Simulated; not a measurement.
# GaIr: band-structure calculation

GaIr (Pm-3m, 2 atoms in the cell), computed with DFT, PBEsol, all-electron PAW with datasets made for the crystal, scalar-relativistic, no spin polarisation.

The structure derives from a Materials Project entry. It belongs to a series of runs on one base structure; here: datasets made for the crystal in place of LAPW. Figures and captions count atoms from 1; the log counts them from 0 in places.

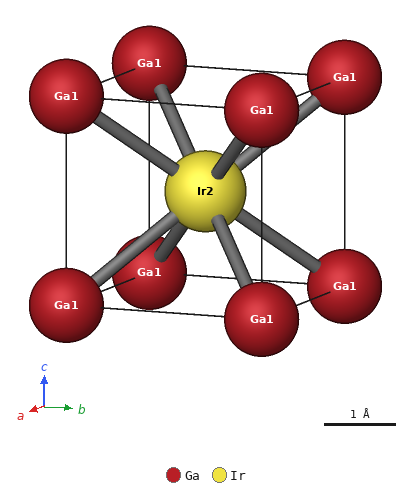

Figure 1. The input geometry (ball-and-stick view of the cell of the calculation, seen slightly off an axis; atoms are numbered from 1 in the order of the input). Near neighbours in the crystal (not all of them lie inside the picture): Ga has 8 Ir at 2.62 Å; Ir has 8 Ga at 2.62 Å.

### The input
```yaml
crystal:
  lattice:
    - [3.02850068, 0.0, 0.0]
    - [0.0, 3.02850068, 0.0]
    - [0.0, 0.0, 3.02850068]
  atoms:
    - { symbol: Ga, position: [0.0, 0.0, 0.0] }
    - { symbol: Ir, position: [0.5, 0.5, 0.5] }
kpoints:
  mp_grid: { grid: [12, 12, 12] }
  band_path:
    path:
      - [0.0, 0.0, 0.0]
      - [0.0, 0.5, 0.0]
      - [0.5, 0.5, 0.0]
      - [0.0, 0.0, 0.0]
      - [0.5, 0.5, 0.5]
      - [0.0, 0.5, 0.0]
      - [0.5, 0.5, 0.5]
      - [0.5, 0.5, 0.0]
    npoints: 8
scf:
  occupations: { method: fermi_dirac, width: 0.08 }
hamiltonian:
  xc: pbesol
  pseudopotentials: { kind: all_electron, datasets: crystal }
output:
  forces: true
  stress: true
  eigenvalues: true
  efg: { contact_densities: true }
```

Launch command:
```bash
dft run input.yaml --threads 1 --pin off --max-ram 2048MiB --backend cpu --events-out ev --progress --plain --runs-dir out
```

### Output
```
hamiltonian.pseudopotentials.datasets: crystal makes datasets for this crystal and solves the spheres of its atoms anew in each pass: cutoff 300.0 eV, the density's 1200.0 eV; recipe eefdafb7137e.33, for an error of 0.50 meV an atom under PBE, 1.0 meV for the cell; an energy difference from a run of another recipe may be off by several times the error for the cell, under r2SCAN by more, where some 0.1 meV an atom stays at smaller errors; Ga in spheres of 1.281 Å, 13 of its electrons in bands; Ir in spheres of 1.339 Å, 17 of its electrons in bands
band count auto-derived: 20 (N_el = 30.0; filled up to band 15; 19 by the electrons, moments and atoms)
Ir: output.efg is read without spin–orbit coupling, which moves field gradients at and beside such atoms by some per cent and up to a factor of two; PAW files take it under magnetization.noncollinear and magnetization.spin_orbit
Engine: dft, aarch64-unknown-linux-gnu
Pseudopotentials: kind: all_electron
Pseudopotential: Ga, paw, valence charge 13, recommended cutoff 300 eV (normal), crystal/all_electron/pbesol/scalar/gaussian/Ga, Koelling and Harmon's equation, gaussian nucleus
Pseudopotential: Ir, paw, valence charge 17, recommended cutoff 300 eV (normal), crystal/all_electron/pbesol/scalar/gaussian/Ir, Koelling and Harmon's equation, gaussian nucleus
Functional definition: PBEsol
  exchange = pbesol_x
  correlation = pbesol_c
Crystal: 2 atoms, lattice volume = 27.777 Å³
Basis set: ecut = 300 eV, 341 PW (Γ), exchange–correlation on 36×36×36 points (8 copies of the dense FFT grid, shifted against one another)
Bands: 20, of which v1, the nominal top of the filled ones, is band 15 counted from 1 (14 counted from 0)
Symmetry: 48 space group operations
Space group: Pm-3m (ITA 221), of the structure as read, at distance tolerance 3.0e-5 Å
k-points: 84 of 1728
Non-local potential: Ga, projectors of the file, l = 0: 1, l = 1: 1, l = 2: 2
Non-local potential: Ir, projectors of the file, l = 0: 2, l = 1: 2, l = 2: 2
PAW form: soft (Blöchl's): semilocal exchange-correlation on the pseudo side does not see the compensation charge
PAW one-centre angular grid: Ga, 590 points (default); XC on its mesh's 1893 points in the sphere
PAW one-centre angular grid: Ir, 590 points (default); XC on its mesh's 1809 points in the sphere
Initial density: superposition of atomic densities (neutral atoms: chi_scale 0, normalization atom)
Initial wavefunctions: pseudopotential atomic-orbital guess
Functional: x = pbesol(κ = 0.804, μ = 0.12345679012345678), c = pbesol(β = 0.046)
iter 1 solved again at ethr=8.54e-3 eV; its pass at ethr=1.00e-1 eV (dr2=2.56e0 eV) is discarded
SCF iter   1: F=—  HF=-537751.070263 eV  |F-HF|=—  |Δ(HF+E_count)|=         —  Δρ=9.26e-2  dr2=2.57e0  ethr=8.54e-3  ⟨swp⟩=2.1  Hψ=8163  notcnv=0
preconditioner: auto → none  [metal: Δε(μ)=0.111 eV  Ē_g=15.254 eV  σ=0.080 eV  W_gap=0.30  n_scr=6 (ndim 8)  ℏωp=33.0 eV  f_vac=0.000  D(μ)=0.40/eV (n_scr^D=0)  sad-step TF]
SCF iter   2: F=—  HF=-537750.689798 eV  |F-HF|=—  |Δ(HF+E_count)|=   3.80e-1  Δρ=4.59e-2  dr2=6.01e-1  ethr=8.54e-3  ⟨swp⟩=2.0  Hψ=3361  notcnv=0
SCF iter   3: F=—  HF=-537750.553614 eV  |F-HF|=—  |Δ(HF+E_count)|=   1.36e-1  Δρ=1.78e-2  dr2=1.06e-1  ethr=2.00e-3  ⟨swp⟩=3.0  Hψ=3871  notcnv=0
iter 4 solved again at ethr=1.21e-5 eV; its pass at ethr=3.53e-4 eV (dr2=3.62e-3 eV) is discarded
SCF iter   4: F=—  HF=-537750.573680 eV  |F-HF|=—  |Δ(HF+E_count)|=   2.01e-2  Δρ=2.93e-3  dr2=3.66e-3  ethr=1.21e-5  ⟨swp⟩=2.0  Hψ=7060  notcnv=0  defer=2
SCF iter   5: F=—  HF=-537750.575625 eV  |F-HF|=—  |Δ(HF+E_count)|=   1.95e-3  Δρ=5.79e-3  dr2=1.26e-2  ethr=1.21e-5  ⟨swp⟩=3.0  Hψ=4208  notcnv=0  recentre
SCF iter   6: F=—  HF=-537750.573421 eV  |F-HF|=—  |Δ(HF+E_count)|=   2.20e-3  Δρ=7.42e-4  dr2=2.38e-4  ethr=1.21e-5  ⟨swp⟩=3.0  Hψ=3515  notcnv=0
SCF iter   7: F=—  HF=-537750.573411 eV  |F-HF|=—  |Δ(HF+E_count)|=   9.92e-6  Δρ=4.49e-4  dr2=7.47e-5  ethr=7.94e-7  ⟨swp⟩=3.0  Hψ=4009  notcnv=0
SCF iter   8: F=—  HF=-537750.573371 eV  |F-HF|=—  |Δ(HF+E_count)|=   4.03e-5  Δρ=9.00e-5  dr2=3.17e-6  ethr=2.49e-7  ⟨swp⟩=2.1  Hψ=2996  notcnv=0  defer=1
SCF iter   9: F=—  HF=-537750.573371 eV  |F-HF|=—  |Δ(HF+E_count)|=   6.52e-8  Δρ=2.26e-5  dr2=1.88e-7  ethr=1.06e-8  ⟨swp⟩=2.7  Hψ=3076  notcnv=0  defer=1
SCF iter  10: F=-537750.573371 eV  HF=-537750.573371 eV  |F-HF|=1.28e-9  |Δ(HF+E_count)|=   2.04e-8  Δρ=3.00e-6  dr2=1.99e-9  ethr=6.28e-10  ⟨swp⟩=3.0  Hψ=3680  notcnv=0
SCF 1 converged in 10 iterations: F = -537750.573371 eV  dr2 = 1.99e-9
  Residual-converged pass: ⟨swp⟩=3.0  Hψ=3434  notcnv=0  max |occ|·‖R‖ = 5.3e-6 eV (tolerance 5.3e-6 eV)  dr2=2.00e-9  dr2_onsite=8.64e-9  max |Δocc| = 8.6e-10
  greatest PAW one-centre occupation: 0.999 electrons in one spin orbital (limit 2), on the Ir atom at site 1 (counted from 0), in its partial waves of l = 0
```

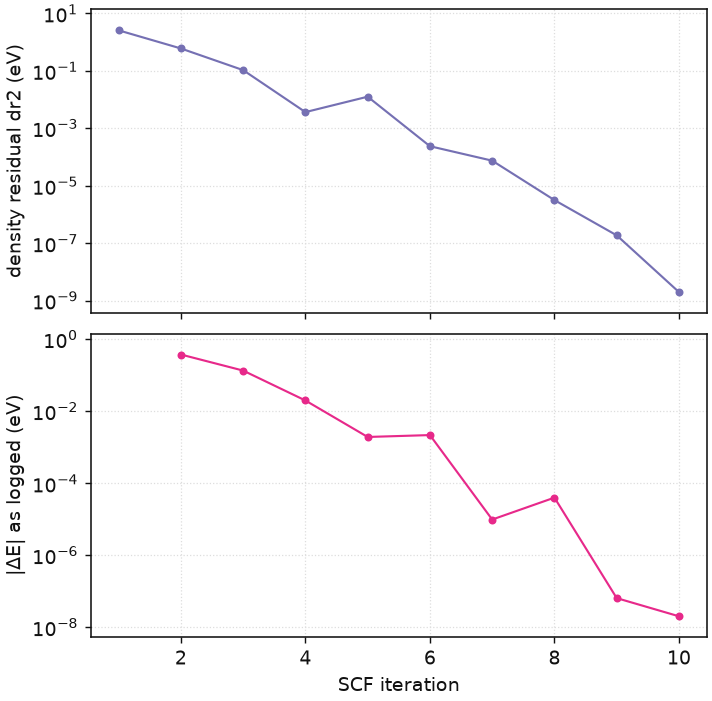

Figure 2. Convergence of the self-consistent field: density residual dr2 and size of the energy change against the SCF iteration. The residual comes down, with one marked jump up, by a factor of about 3, at step 5.

```
NSCF: frozen V_eff on 57 k-points
SCF converged after 10 iterations
Free energy (F): -537750.573371 eV
Harris-Foulkes:  -537750.573371 eV  (|F-HF|=1.28e-9)
Internal energy: -537750.557974 eV  (E = F + TS)
E sigma→0 (E₀):  -537750.565672 eV
Entropy (-TS):   -0.015396 eV (-7.698 meV/atom)
Past the cutoff: the bands carry plane waves up to 1.75 times it, of which those up to 1.5 times it add -0.000222 eV an atom, each by itself; the spheres take 0.000257 eV an atom off the energy for waves past 1.75 times it
By the cutoff:   a pressure is off by up to 0.008 GPa (1.2 times the spheres' own share and the shells' term, over an atom's volume, and 0.004 GPa: a bound that held against runs at twice the plane waves)
Past the cutoffs: a stress includes 0.0003 GPa for waves and charges beyond them, in addition to the slope of what the spheres take
In the spheres:  the bands' charges fall short by 8.0e-7 e at most (sound up to 1e-3)
Fermi energy:    24.876107 eV
--- Per-component energies (eV) ---
  E_band       = 56.749889
  E_kinetic    = 337.622178
  E_local      = -1552.489893  (includes V_loc(G=0)·N_el)
  E_nonlocal   = -207.663678
  E_hartree    = 867.479598
  E_xc         = -130.223522
  E_vxc        = -166.297160  (∫ρ·V_xc dr)
  E_paw        = -541822.501005  (= ΣΔE_a)
  E_vpaw       = -8778.599778  (= ΣTr[D̂ρ^β])
  E_ewald      = -3931.998464
  E_smearing   = -0.015396  (= −TS)
  E_closure    = 8689.216811  (closes the sum)
  Σ components = -537750.573371   (vs F -537750.573371, Δ=0.00e0)
  The terms above E_closure are by the made datasets' own strengths, without shells solved beside the bands.
--- Forces (eV/Å), atoms counted from 1 ---
  atom   1  Ga    -0.00000000     0.00000000     0.00000000
  atom   2  Ir    -0.00000000    -0.00000000     0.00000000
  max |Σ_I F_I| component: 1.00e-29 eV/Å
--- Stress (GPa, compression-positive) ---
       -1.968504       0.000000       0.000000
        0.000000      -1.968504       0.000000
        0.000000       0.000000      -1.968504
  P = ⅓ Tr σ = -1.9685 GPa (-19.685 kbar)
--- PAW observables at the nuclei: V_zz in 10²¹ V/m², potentials from the cell's mean, atoms counted from 1 ---
  atom   1  Ga V_zz =    +0.000000   η = 0.0000   by run symmetry: forbidden
            electrostatic potential = -4144.063138 V   contact ρ = 187105.923687 e/Å³
  atom   2  Ir V_zz =    +0.000000   η = 0.0000   by run symmetry: forbidden
            electrostatic potential = -15788.571495 V   contact ρ = 11145606.311001 e/Å³
--- Band table (eV; the first three rows and the last of 84) ---
  k-point 0: bands = ["-67.6343", "-24.4719", "-24.4719", "-24.4719", "9.3497", "9.3497", "9.5986", "9.5986", "9.5986", "12.0808", "19.7752", "19.7752", "23.4432", "23.4432", "23.4432", "28.6420", "28.6420", "28.6420"]
  k-point 1: bands = ["-67.6340", "-24.4813", "-24.4711", "-24.4711", "9.3540", "9.3657", "9.5953", "9.5953", "9.6006", "12.2190", "19.7959", "19.8104", "23.2230", "23.2230", "23.4464", "27.8895", "28.9981", "28.9981"]
  k-point 2: bands = ["-67.6332", "-24.5070", "-24.4691", "-24.4691", "9.3657", "9.4090", "9.5864", "9.5864", "9.6061", "12.6278", "19.8417", "19.8537", "22.7168", "22.7168", "23.4554", "26.4964", "29.9145", "29.9145"]
  k-point 83: bands = ["-67.6204", "-24.5819", "-24.5819", "-24.5819", "9.4516", "9.4516", "9.4516", "9.7526", "9.7526", "18.2824", "18.2824", "18.2824", "23.1446", "24.7949", "24.7949", "28.3136", "28.3136", "28.3136"]
```

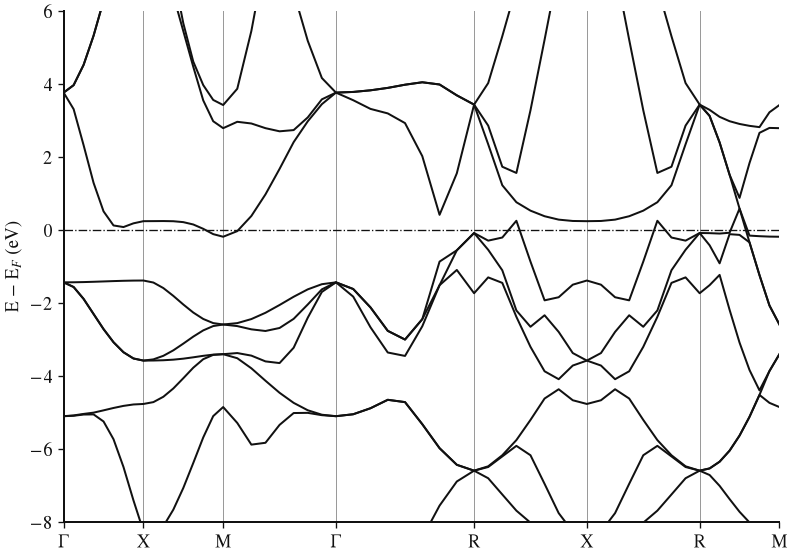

Figure 3. Band structure along Γ–X–M–Γ–R–X–R–M, with energies from the Fermi level. Bands cross the Fermi level: a metal at this level of theory.

### Key numbers

```tsv
quantity	value
outcome	converged
space group (tolerance 0.01 Å)	Pm-3m (221)
electrons in bands	30
free energy	−537750.5734 eV
Fermi energy	24.876 eV
pressure	−1.97 GPa
field gradient V_zz (10²¹ V/m²)	zero at all sites
electronic character	metal
largest force (length of the vector)	under 0.001 eV/Å
hardware	1 thread of Arm Neoverse V1, 24 GiB of memory available, shared host
wall time	21 s
peak memory	0.59 GiB
```

The program warns: the field gradients leave out spin–orbit coupling. Spin–orbit coupling is left out, which matters for Ir.
